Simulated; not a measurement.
## Band-structure calculation, with input and output: Cu3N

- system: Cu3N (Pm-3m, 4 atoms in the cell)
- method: DFT, PBEsol, all-electron LAPW, scalar-relativistic, no spin polarisation

The structure derives from an entry of the Crystallography Open Database. Figures and captions count atoms from 1; the log counts them from 0 in places.

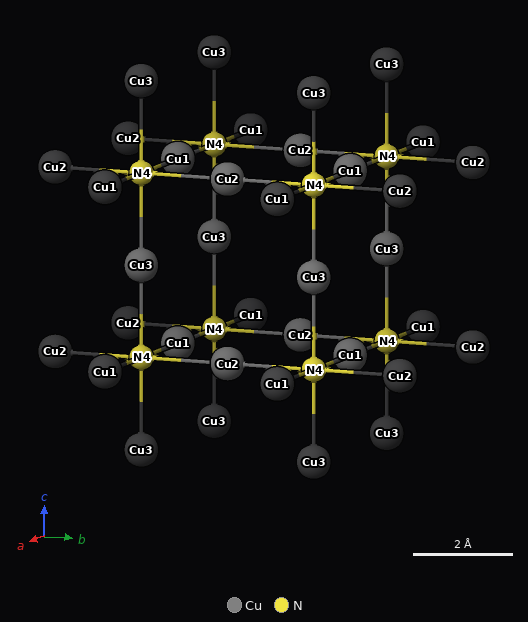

The structure as given in the input (ball-and-stick view of the cell of the calculation, seen slightly off an axis; neighbours outside the cell are drawn fainter; atoms are numbered from 1 in the order of the input). An atom can appear more than once, as a periodic image. Near neighbours in the periodic cell (some may lie outside the picture): Cu has 2 N at 1.91 Å; N has 6 Cu at 1.91 Å.

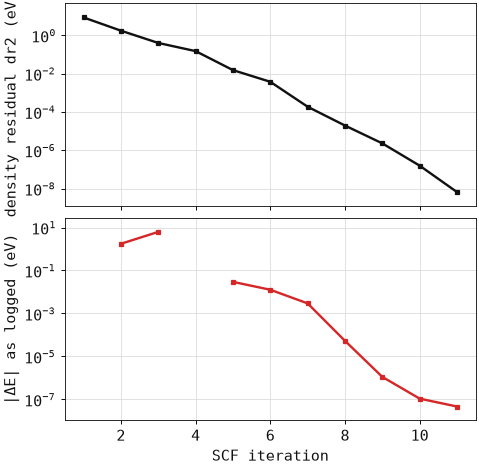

Convergence of the self-consistent field: density residual dr2 and size of the energy change against the SCF iteration. The residual falls at every step.

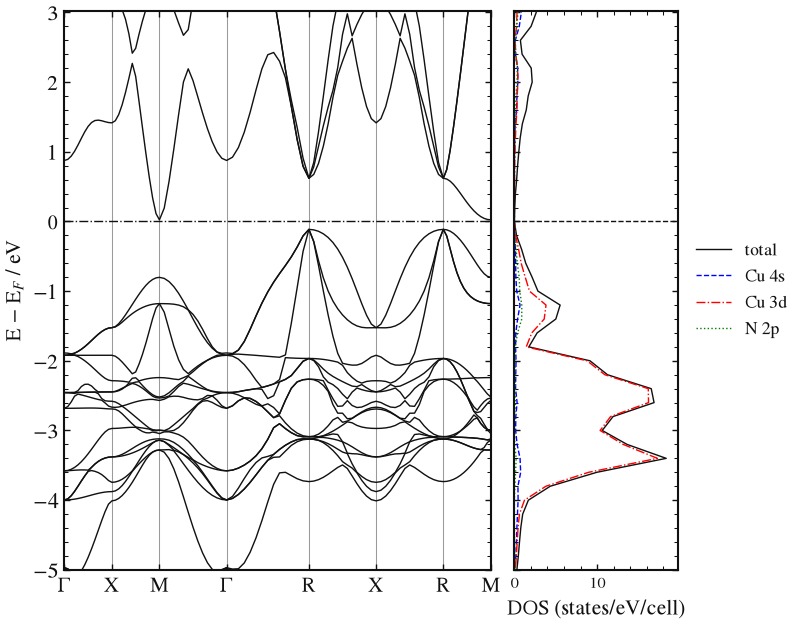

Band structure along Γ–X–M–Γ–R–X–R–M and density of states (projected on atomic shells), with energies from the Fermi level. There is a gap of 0.14 eV on this path, indirect, from R to M.

These pictures come from the run below.

### Input
```yaml
crystal:
  lattice:
    - [3.814, 0.0, 0.0]
    - [0.0, 3.814, 0.0]
    - [0.0, 0.0, 3.814]
  atoms:
    - { symbol: Cu, position: [0.5, 0.0, 0.0] }
    - { symbol: Cu, position: [0.0, 0.5, 0.0] }
    - { symbol: Cu, position: [0.0, 0.0, 0.5] }
    - { symbol: "N", position: [0.0, 0.0, 0.0] }
kpoints:
  mp_grid: { grid: [10, 10, 10] }
  band_path:
    path:
      - [0.0, 0.0, 0.0]
      - [0.0, 0.5, 0.0]
      - [0.5, 0.5, 0.0]
      - [0.0, 0.0, 0.0]
      - [0.5, 0.5, 0.5]
      - [0.0, 0.5, 0.0]
      - [0.5, 0.5, 0.5]
      - [0.5, 0.5, 0.0]
    npoints: 14
scf:
  occupations: { method: fermi_dirac, width: 0.08 }
hamiltonian:
  xc: pbesol
  pseudopotentials: { kind: all_electron, lapw: { basis_error: 0.001 } }
output:
  forces: true
  stress: true
  eigenvalues: true
  populations: true
  dos: { projected: true, de: 0.2, e_range: [-14, 8] }
```

Launch command:
```bash
dft run input.yaml --threads 1 --pin off --max-ram 4096MiB --backend cpu --events-out ev --progress --plain --runs-dir out
```

### What the program printed
```
Cu: projections on atomic orbitals take those of the free atom 1s2 2s2 2p6 3s2 3p6 3d10 4s1, of charge +0.00 (hamiltonian.pseudopotentials.projection_atoms)
N: projections on atomic orbitals take those of the free atom 1s2 2s2 2p3, of charge +0.00 (hamiltonian.pseudopotentials.projection_atoms)
LAPW: plane waves up to 10.777 Å⁻¹, error target 1.0e-3 eV per atom; small_component_spin mean_spin; N in spheres of 0.835 Å, 7 of its electrons in bands, Dirac shells []; Cu in spheres of 1.072 Å, 19 of its electrons in bands, Dirac shells [] (how accurate: hamiltonian.pseudopotentials.lapw.basis_error, Limitations)
Engine: dft, aarch64-unknown-linux-gnu
Pseudopotentials: kind: all_electron
Pseudopotential: Cu, LAPW, valence charge 19, lapw/all_electron/scalar/gaussian/Cu, Koelling and Harmon's equation, gaussian nucleus
Pseudopotential: N, LAPW, valence charge 7, lapw/all_electron/scalar/gaussian/N, Koelling and Harmon's equation, gaussian nucleus
Functional definition: PBEsol
  exchange = pbesol_x
  correlation = pbesol_c
Crystal: 4 atoms, lattice volume = 55.481 Å³
Basis set: ecut = 442.5265946132289 eV, 1189 PW (Γ), exchange–correlation at level 2
Bands: 39, of which v1, the nominal top of the filled ones, is band 32 counted from 1 (31 counted from 0)
Symmetry: 48 space group operations
Space group: Pm-3m (ITA 221), of the structure as read, at distance tolerance 3.8e-5 Å
k-points: 56 of 1000
Non-local potential: Cu, projectors of the file, none
Non-local potential: N, projectors of the file, none
Initial density: superposition of atomic densities (chi_scale 0.1, normalization cell, long waves kept (reshape's long-wave potential 0.01 eV rms))
Initial wavefunctions: plane waves of lowest kinetic energy (no species holds an atomic orbital)
Functional: x = pbesol(κ = 0.804, μ = 0.12345679012345678), c = pbesol(β = 0.046)
iter 1 solved again at ethr=1.33e-2 eV; its pass at ethr=1.00e-1 eV (dr2=8.53e0 eV) is discarded
SCF iter   1: F=—  HF=-136481.862587 eV  |F-HF|=—  |Δ(HF+E_count)|=         —  Δρ=1.20e-1  dr2=8.54e0  ethr=1.33e-2  ⟨swp⟩=2.0  Hψ=13856  notcnv=0
preconditioner: auto → Kerker (q_TF=auto, 2.794 Å⁻¹)  [metal: Δε(μ)=0.164 eV  Ē_g=8.863 eV  σ=0.080 eV  W_gap=0.47  n_scr=18 (ndim 8)  ℏωp=30.7 eV  f_vac=0.140  D(μ)=0.42/eV (n_scr^D=0)]
SCF iter   2: F=—  HF=-136483.614533 eV  |F-HF|=—  |Δ(HF+E_count)|=    1.75e0  Δρ=5.63e-2  dr2=1.74e0  ethr=1.33e-2  ⟨swp⟩=3.0  Hψ=7135  notcnv=0
preconditioner: auto → Resta (q_TF=auto, 2.794 Å⁻¹)  ε∞=8.1  [insulator: Δε(μ)=1.357 eV  Ē_g=11.554 eV  σ=0.080 eV  W_gap=1.00  n_scr=18 (ndim 8)  ℏωp=30.7 eV  f_vac=0.128  D(μ)=0.00/eV (n_scr^D=0)  ε∞_Penn≈8.1]
SCF iter   3: F=—  HF=-136477.363556 eV  |F-HF|=—  |Δ(HF+E_count)|=    6.25e0  Δρ=1.90e-2  dr2=3.98e-1  ethr=2.73e-3  ⟨swp⟩=3.0  Hψ=7242  notcnv=0
SCF iter   4: F=—  HF=-136477.210941 eV  |F-HF|=—  |Δ(HF+E_count)|=         —  Δρ=1.35e-2  dr2=1.49e-1  ethr=6.21e-4  ⟨swp⟩=2.0  Hψ=6540  notcnv=0
the basis was enlarged: its passes take 634.9 KiB over the memory plan, 1 of 1 planned eigensolver slots
SCF iter   5: F=—  HF=-136477.181369 eV  |F-HF|=—  |Δ(HF+E_count)|=   2.96e-2  Δρ=5.47e-3  dr2=1.52e-2  ethr=2.33e-4  ⟨swp⟩=2.3  Hψ=6619  notcnv=0
SCF iter   6: F=—  HF=-136477.168653 eV  |F-HF|=—  |Δ(HF+E_count)|=   1.27e-2  Δρ=2.68e-3  dr2=3.73e-3  ethr=2.37e-5  ⟨swp⟩=2.0  Hψ=6184  notcnv=0
iter 7 solved again at ethr=2.89e-7 eV; its pass at ethr=5.83e-6 eV (dr2=1.85e-4 eV) is discarded
SCF iter   7: F=—  HF=-136477.165705 eV  |F-HF|=—  |Δ(HF+E_count)|=   2.95e-3  Δρ=4.04e-4  dr2=1.86e-4  ethr=2.89e-7  ⟨swp⟩=2.0  Hψ=10661  notcnv=0
SCF iter   8: F=—  HF=-136477.165652 eV  |F-HF|=—  |Δ(HF+E_count)|=   5.34e-5  Δρ=1.53e-4  dr2=1.94e-5  ethr=2.89e-7  ⟨swp⟩=2.2  Hψ=6250  notcnv=0
SCF iter   9: F=—  HF=-136477.165650 eV  |F-HF|=—  |Δ(HF+E_count)|=   1.12e-6  Δρ=5.19e-5  dr2=2.27e-6  ethr=3.03e-8  ⟨swp⟩=2.1  Hψ=6197  notcnv=0
SCF iter  10: F=—  HF=-136477.165650 eV  |F-HF|=—  |Δ(HF+E_count)|=   1.09e-7  Δρ=1.65e-5  dr2=1.56e-7  ethr=3.55e-9  ⟨swp⟩=2.9  Hψ=6339  notcnv=0
SCF iter  11: F=-136477.165650 eV  HF=-136477.165650 eV  |F-HF|=2.47e-9  |Δ(HF+E_count)|=   4.68e-8  Δρ=3.15e-6  dr2=6.51e-9  ethr=2.44e-10  ⟨swp⟩=3.0  Hψ=6359  notcnv=0
SCF 1 converged in 11 iterations: F = -136477.165650 eV  dr2 = 6.51e-9
NSCF: frozen V_eff on 99 k-points
SCF converged after 11 iterations
Free energy (F): -136477.165650 eV
Harris-Foulkes:  -136477.165650 eV  (|F-HF|=2.47e-9)
Internal energy: -136477.162051 eV  (E = F + TS)
E sigma→0 (E₀):  -136477.163851 eV
Entropy (-TS):   -0.003599 eV (-0.900 meV/atom)
Fermi energy:    11.047491 eV
--- Per-component energies (eV) ---
  E_band       = -2131.691116
  E_kinetic    = 138773.080317
  E_xc         = -5590.244675
  E_electrostatic = -269659.997693  (all electrons and nuclei)
  E_smearing   = -0.003599  (= −TS)
  E_closure    = 0.000000  (closes the sum)
  E_atoms      = -136456.671702  (free atoms, spherical and without spin; not in F)
  Σ components = -136477.165650   (vs F -136477.165650, Δ=0.00e0)
  Basis errors (estimates in eV, not in F): energy 4.7e-4 per atom: plane waves 4.2e-4 (2.4e-4 summed), levels above the bands 3.2e-51, relativity 6.5e-8, radial functions 4.9e-5, core shells 7.0e-9; eigenvalues (radial functions only) 1.6e-6; not estimated: angular momenta, meshes, grids; target (lapw.basis_error) 1.0e-3; muffin-tin radii N 0.835 Å, Cu 1.072 Å
--- Forces (eV/Å), atoms counted from 1 ---
  atom   1  Cu    -0.00000000     0.00000000     0.00000000
  atom   2  Cu    -0.00000000     0.00000000     0.00000000
  atom   3  Cu    -0.00000000    -0.00000000    -0.00000000
  atom   4  N      0.00000000    -0.00000000     0.00000000
  max |Σ_I F_I| component: 3.62e-30 eV/Å
--- Stress (GPa, compression-positive) ---
       -4.827278      -0.000000       0.000000
       -0.000000      -4.827278       0.000000
        0.000000       0.000000      -4.827278
  P = ⅓ Tr σ = -4.8273 GPa (-48.273 kbar)
--- Band table (eV; the first three rows and the last of 56) ---
  k-point 0: bands = ["-365.3669", "-101.3335", "-101.3268", "-101.3268", "-59.0566", "-59.0566", "-59.0566", "-58.7806", "-58.7806", "-58.7806", "-58.7771", "-58.7771", "-58.7771", "-5.9275", "5.6375", "6.0781", "6.0781", "6.0781", "7.0502", "7.0502", "7.0502", "7.4684", "7.4684", "8.3657", "8.3657", "8.5916", "8.5916", "8.5916", "9.1264", "9.1264", "9.1264", "9.1602", "11.9227", "16.1419", "16.1419", "17.4601", "17.4601", "17.4601", "23.0877"]
  k-point 1: bands = ["-365.3669", "-101.3334", "-101.3269", "-101.3268", "-59.0565", "-59.0565", "-59.0565", "-58.7808", "-58.7806", "-58.7806", "-58.7772", "-58.7772", "-58.7771", "-5.8899", "5.4725", "5.9428", "5.9679", "5.9679", "7.0607", "7.1600", "7.1600", "7.4765", "7.5111", "8.3667", "8.5232", "8.5805", "8.5925", "8.5925", "9.1264", "9.1352", "9.1533", "9.1533", "12.0386", "15.6271", "16.2017", "17.5084", "17.5084", "18.0436", "22.4772"]
  k-point 2: bands = ["-365.3669", "-101.3329", "-101.3273", "-101.3268", "-59.0563", "-59.0563", "-59.0561", "-58.7813", "-58.7804", "-58.7804", "-58.7775", "-58.7775", "-58.7771", "-5.7883", "4.7866", "5.7521", "5.7521", "6.0829", "7.0893", "7.3669", "7.3669", "7.4817", "7.6314", "8.3688", "8.5509", "8.5951", "8.5951", "8.7006", "9.0621", "9.1265", "9.2347", "9.2347", "12.2977", "14.8990", "16.3866", "17.6411", "17.6411", "19.0911", "21.2561"]
  k-point 55: bands = ["-365.3669", "-101.3290", "-101.3290", "-101.3290", "-59.0933", "-59.0361", "-59.0361", "-58.7961", "-58.7961", "-58.7961", "-58.7635", "-58.7635", "-58.7635", "-4.5954", "3.0903", "3.0903", "3.0903", "7.3140", "7.9241", "7.9241", "7.9241", "7.9587", "7.9587", "7.9587", "8.7842", "8.7842", "9.0811", "9.0811", "9.0811", "10.9336", "10.9336", "10.9336", "11.6670", "11.6670", "11.6670", "16.9880", "18.8956", "18.8956", "18.8956"]
--- Löwdin populations: 4 sites ---
  site symbol       q [e]
     0     Cu     28.4799
     1     Cu     28.4799
     2     Cu     28.4799
     3      N      8.2211
  spilling = 0.003609 (of n_electrons = 94.000000)
```

### File dos.tsv
```
# E-E_F[eV]	g_bin_mean(E)[states/eV]	N(E)
# format = dft-dos/2
# fermi_ev = 11.047491
# fermi_mp_grid = 10 10 10
# fermi_mp_shift = 0 0 0
# g_bin_mean(E): the states in a bin one row spacing wide, centred on E, divided by that spacing. States that the method places at a single energy (under output.dos.method: tetrahedron, those of a tetrahedron whose four corners have one energy) are counted whole in the row whose bin holds that energy (on the edge of two bins, in the lower row). The sum of g_bin_mean over a run of rows, times the row spacing, is the number of states from half a spacing under the first of them to half a spacing over the last (a plain sum, not the trapezoid rule).
-14.000000	0.000000e0	2.800000e1
-13.800000	0.000000e0	2.800000e1
-13.600000	0.000000e0	2.800000e1
-13.400000	0.000000e0	2.800000e1
-13.200000	0.000000e0	2.800000e1
-13.000000	0.000000e0	2.800000e1
-12.800000	0.000000e0	2.800000e1
-12.600000	0.000000e0	2.800000e1
-12.400000	0.000000e0	2.800000e1
-12.200000	0.000000e0	2.800000e1
-12.000000	0.000000e0	2.800000e1
-11.800000	0.000000e0	2.800000e1
-11.600000	0.000000e0	2.800000e1
-11.400000	0.000000e0	2.800000e1
-11.200000	0.000000e0	2.800000e1
-11.000000	0.000000e0	2.800000e1
-10.800000	0.000000e0	2.800000e1
-10.600000	0.000000e0	2.800000e1
-10.400000	0.000000e0	2.800000e1
-10.200000	0.000000e0	2.800000e1
-10.000000	0.000000e0	2.800000e1
-9.800000	0.000000e0	2.800000e1
-9.600000	0.000000e0	2.800000e1
-9.400000	0.000000e0	2.800000e1
-9.200000	0.000000e0	2.800000e1
-9.000000	0.000000e0	2.800000e1
-8.800000	0.000000e0	2.800000e1
-8.600000	0.000000e0	2.800000e1
-8.400000	0.000000e0	2.800000e1
-8.200000	0.000000e0	2.800000e1
-8.000000	1.751465e-1	2.800000e1
-7.800000	3.607015e0	2.824015e1
-7.600000	4.123276e0	2.928615e1
-7.400000	2.402763e0	2.981697e1
-7.200000	2.506172e0	3.032058e1
-7.000000	1.858550e0	3.075972e1
-6.800000	1.775387e0	3.110980e1
-6.600000	2.078823e0	3.149139e1
-6.400000	2.145225e0	3.192094e1
-6.200000	2.375195e0	3.235583e1
-6.000000	2.621076e0	3.286972e1
-5.800000	2.270837e0	3.338029e1
-5.600000	1.298147e0	3.374736e1
-5.400000	5.212343e-1	3.391066e1
-5.200000	2.132732e-1	3.397763e1
-5.000000	3.059191e-1	3.401683e1
-4.800000	4.794477e-1	3.410119e1
-4.600000	6.204757e-1	3.420984e1
-4.400000	7.729505e-1	3.434874e1
-4.200000	1.006475e0	3.452221e1
-4.000000	1.692597e0	3.476087e1
-3.800000	4.333498e0	3.536655e1
-3.600000	9.965092e0	3.659647e1
-3.400000	1.834787e1	3.931446e1
-3.200000	1.362090e1	4.301381e1
-3.000000	1.061379e1	4.513337e1
-2.800000	1.192365e1	4.742338e1
-2.600000	1.687747e1	5.056021e1
-2.400000	1.653678e1	5.341356e1
-2.200000	1.125489e1	5.697411e1
-2.000000	9.137660e0	5.878315e1
-1.800000	1.747365e0	5.965974e1
-1.600000	2.748645e0	6.006360e1
-1.400000	5.012780e0	6.087619e1
-1.200000	5.529173e0	6.200101e1
-1.000000	2.848155e0	6.280365e1
-0.800000	2.144643e0	6.330769e1
-0.600000	1.375965e0	6.364806e1
-0.400000	8.738744e-1	6.387896e1
-0.200000	2.578127e-1	6.398484e1
0.000000	1.479705e-3	6.400000e1
0.200000	4.122791e-2	6.400269e1
0.400000	1.286926e-1	6.401877e1
0.600000	2.765032e-1	6.405706e1
0.800000	3.936339e-1	6.412720e1
1.000000	5.373106e-1	6.421594e1
1.200000	7.062433e-1	6.434184e1
1.400000	9.651622e-1	6.450650e1
1.600000	1.437882e0	6.474266e1
1.800000	1.670338e0	6.505568e1
2.000000	2.154409e0	6.543601e1
2.200000	2.038867e0	6.589062e1
2.400000	9.332930e-1	6.619956e1
2.600000	7.293480e-1	6.630284e1
2.800000	2.020188e0	6.658581e1
3.000000	2.644815e0	6.705387e1
3.200000	2.348836e0	6.759968e1
3.400000	1.506150e0	6.797896e1
3.600000	1.000781e0	6.821061e1
3.800000	9.959325e-1	6.840374e1
4.000000	1.016794e0	6.861426e1
4.200000	1.316494e0	6.881163e1
4.400000	1.905510e0	6.917900e1
4.600000	1.379050e0	6.951240e1
4.800000	1.201989e0	6.975655e1
5.000000	1.116622e0	6.997547e1
5.200000	1.347483e0	7.022521e1
5.400000	1.303922e0	7.049833e1
5.600000	1.157379e0	7.074277e1
5.800000	1.112187e0	7.097095e1
6.000000	1.095644e0	7.118374e1
6.200000	1.180039e0	7.141937e1
6.400000	1.119977e0	7.163940e1
6.600000	1.145351e0	7.186640e1
6.800000	2.134220e0	7.214128e1
7.000000	3.681043e0	7.278096e1
7.200000	2.137268e0	7.340872e1
7.400000	2.208094e0	7.375093e1
7.600000	2.612846e0	7.431934e1
7.800000	2.061082e0	7.474504e1
8.000000	1.460117e0	7.509995e1
```

### File populations.tsv
```
# site	symbol	l	j	q
# orbitals = lowdin
# n_electrons = 94.000000
# spilling = 0.003609
# projection_atom_Cu: 1s2 2s2 2p6 3s2 3p6 3d10 4s1
# projection_atom_N: 1s2 2s2 2p3
0	Cu	0_1S	-	1.999991
0	Cu	0_2S	-	1.999559
0	Cu	0_3S	-	1.988572
0	Cu	0_4S	-	0.797376
0	Cu	1_2P	-	5.999996
0	Cu	1_3P	-	5.998950
0	Cu	2_3D	-	9.695454
1	Cu	0_1S	-	1.999991
1	Cu	0_2S	-	1.999559
1	Cu	0_3S	-	1.988572
1	Cu	0_4S	-	0.797376
1	Cu	1_2P	-	5.999996
1	Cu	1_3P	-	5.998950
1	Cu	2_3D	-	9.695454
2	Cu	0_1S	-	1.999991
2	Cu	0_2S	-	1.999559
2	Cu	0_3S	-	1.988572
2	Cu	0_4S	-	0.797376
2	Cu	1_2P	-	5.999996
2	Cu	1_3P	-	5.998950
2	Cu	2_3D	-	9.695454
3	N	0_1S	-	1.997682
3	N	0_2S	-	1.587651
3	N	1_2P	-	4.635747
```

### Summary

```json
{"quantity": "outcome", "value": "converged"}
{"quantity": "space group (tolerance 0.01 Å)", "value": "Pm-3m (221)"}
{"quantity": "electrons in bands", "value": "64"}
{"quantity": "free energy", "value": "−136477.1657 eV"}
{"quantity": "Fermi energy", "value": "11.047 eV"}
{"quantity": "pressure", "value": "−4.83 GPa"}
{"quantity": "electronic character", "value": "gap of 0.14 eV"}
{"quantity": "largest force (length of the vector)", "value": "under 0.001 eV/Å"}
{"quantity": "hardware", "value": "1 thread of Arm Neoverse V1, 24 GiB of memory available, shared host"}
{"quantity": "wall time", "value": "2 min"}
{"quantity": "peak memory", "value": "0.63 GiB"}
```
